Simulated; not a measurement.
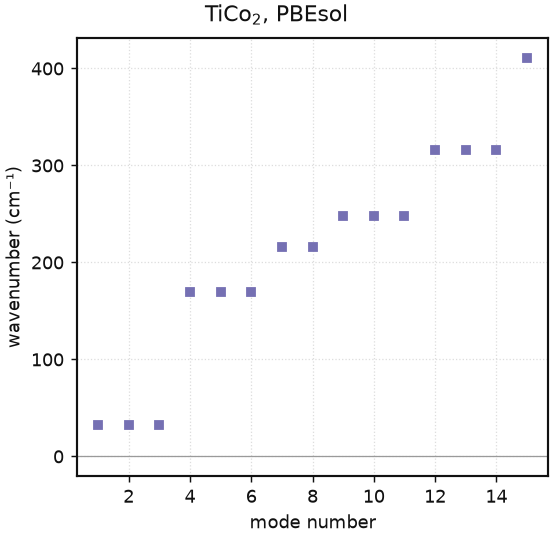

Plotted: zone-centre optical phonon frequencies (the three acoustic modes are left out) for TiCo₂, space group Fd-3m (No. 227).

The given structure:
```xyz
6
Lattice="0.0000 3.2587 3.2587 3.2587 0.0000 3.2587 3.2587 3.2587 0.0000" Properties=species:S:1:pos:R:3 pbc="T T T"
Ti    3.2587    3.2587    3.2587
Ti    4.8880    4.8880    4.8880
Co    0.8147    0.8147    0.8147
Co    0.8147    2.4440    2.4440
Co    2.4440    2.4440    0.8147
Co    2.4440    0.8147    2.4440
```

Method: harmonic phonon frequencies at the zone centre with atoms at rest in the given cell, without the long-range term of polar modes, the three translations left out, imaginary frequencies are negative; plane waves with PAW datasets, Γ-centred k mesh. Level: PBEsol, no spin polarisation.

wave cutoff 420 eV; k mesh 10×10×10; occupations Fermi–Dirac; smearing width 0.15 eV; volume relative to the relaxed cell 0.98; phonon method linear response.

This calculation gives: highest mode 411.0 cm⁻¹ and lowest optical mode 32.4 cm⁻¹.

Now the cell is expanded by 1.2 % in volume, to 11.67 Å³/atom. How do these quantities change?

The highest mode falls from 411.0 to 401.4 cm⁻¹ (−2.3 %) and the lowest optical mode rises from 32.4 to 36.1 cm⁻¹ (+11 %). The shift of the highest mode amounts to a Grüneisen parameter of 2.04.

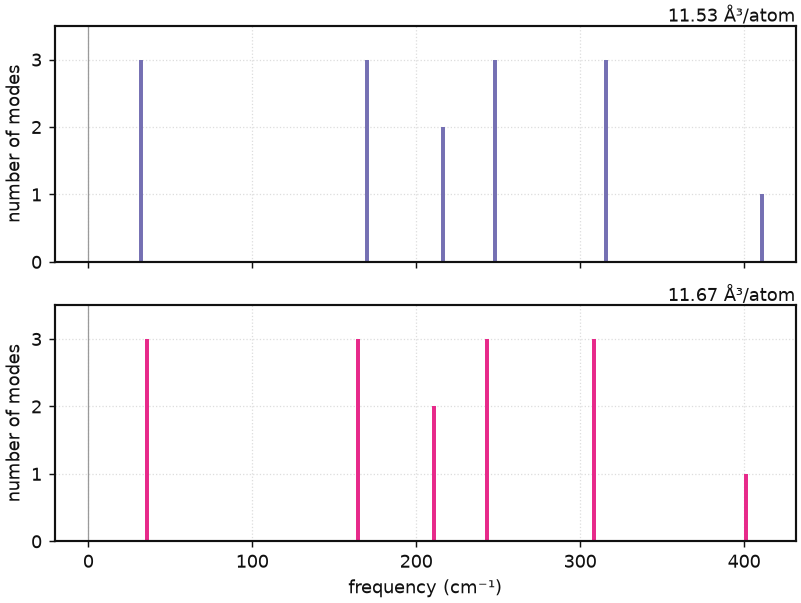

The two results together.

For both, limits of the calculation: metal sensitive to the k mesh; no spin polarisation, a magnetic state may lie lower.

Two timed runs behind this (PBEsol phonon) needed 4.4 min of wall time each, on 2 threads of Arm Neoverse V2. Launch command: `dft run input.yaml --threads 2 --pin off --max-ram 6144MiB --backend cpu --events-out ev --progress --plain --runs-dir out`. The hosts were shared, so the times are rough. The program was a development build.
